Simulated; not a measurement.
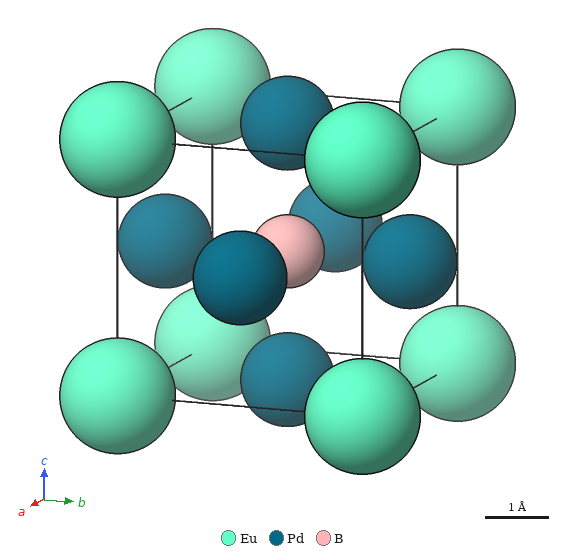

This spheres-only model is shown slightly off an axis. Thin lines show the simulation cell, with boundary atoms drawn in all their periodic places.

```yaml
crystal:
  lattice:
    - [4.23216, 0.00000, 0.00000]
    - [0.00000, 4.23216, 0.00000]
    - [0.00000, 0.00000, 4.23216]
  atoms:
    - { symbol: Eu, position: [0.00000, 0.00000, 0.00000] }
    - { symbol: Pd, position: [0.00000, 0.50000, 0.50000] }
    - { symbol: Pd, position: [0.50000, 0.00000, 0.50000] }
    - { symbol: Pd, position: [0.50000, 0.50000, 0.00000] }
    - { symbol: B, position: [0.50000, 0.50000, 0.50000] }
```

The calculation used an electronic-structure code, DFT, PAW plane waves, PBE, with a cutoff energy of 420 eV, 6×6×6 k-points, Fermi-Dirac smearing of 0.1 eV, collinear spins. The state is ferromagnetic. The pressure of the cell is 14 GPa.

How charged are the atoms, by the Bader scheme?

Eu +1.33 e; B -0.02 e; Pd -0.44 e.

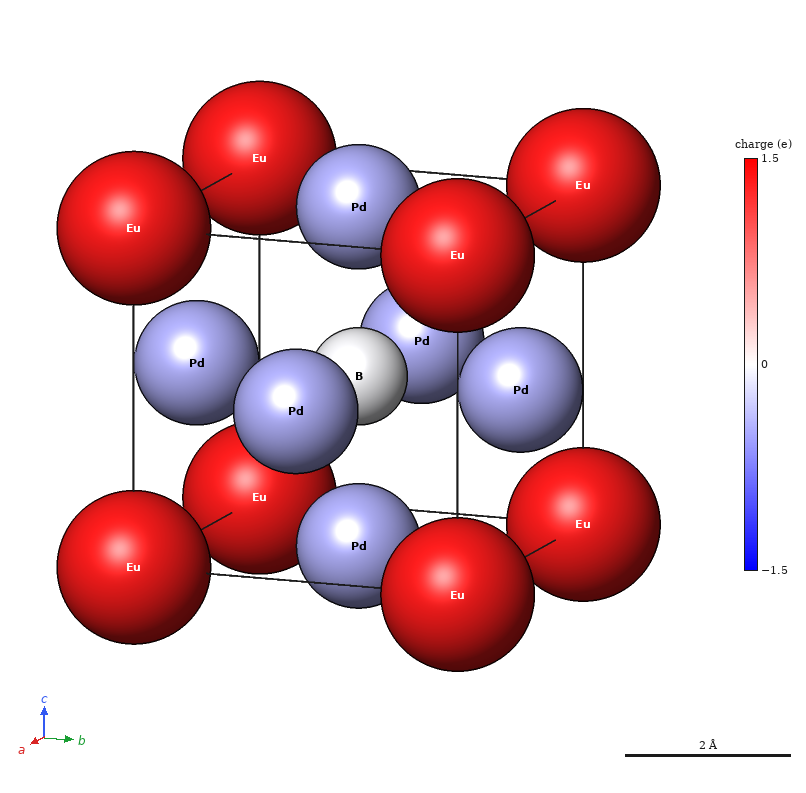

The atoms coloured by those charges.

The geometry is that of a structure as deposited in the Crystallography Open Database, scaled to 102.6 % of the listed volume, without relaxation. The program was used for an electronic-structure calculation on it.

At this level of theory the cell isn't at rest (compressed, at 14 GPa), so its distances can differ from those at equilibrium, the more so the softer the solid, and its magnetic state may change on relaxation.

The run behind this (5 atoms in its input) took 34 s of wall time on one thread (processor not recorded). The program was a development build.
